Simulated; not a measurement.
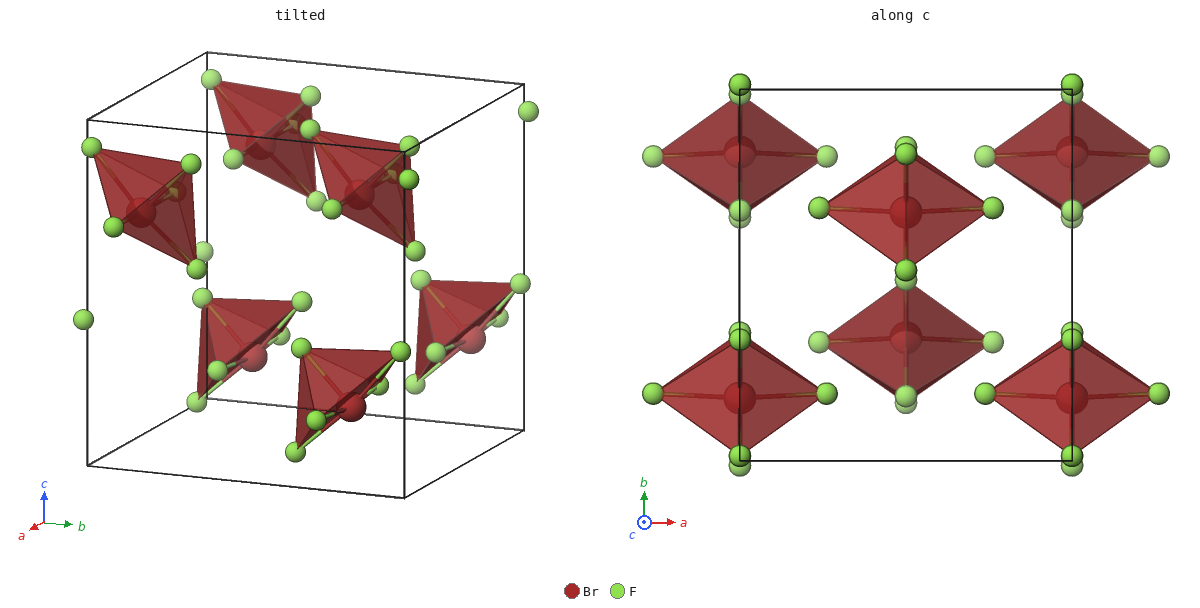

View slightly off an axis and along the c axis, drawn as a polyhedral model. The frame is the conventional unit cell; atoms at its boundary are shown with their periodic copies. A few atoms beyond the faces are included. Cell: a = 6.947 Å, b = 7.766 Å, c = 8.042 Å, α = 90.00°, β = 90.00°, γ = 90.00°.

The formula is BrF5. The atoms follow space group Cmc2_1 (No. 36); the Bravais lattice is base-centred orthorhombic. Atoms per cell: 24 (4 Br, 20 F). The polyhedra are BrF5 square pyramids; they share no atoms with one another. The Br atoms are each bonded to five F in a distorted square pyramidal arrangement at about 1.7 to 1.9 Å. The neighbours of F is one Br at about 1.7 to 1.9 Å. The bonds build separate BrF5 groups.

The model was built from a structure listed in the Materials Project. The geometry comes from a coarse first relaxation with DFT PBE, scalar-relativistic, plane waves, PAW.

Timing: the PBE cell relaxation behind this (12 atoms in its input) needed 2.6 min of wall time on one thread of Arm Neoverse V2, with a peak memory of 0.43 GiB. The host was shared, so the time is rough. The program was a development build.
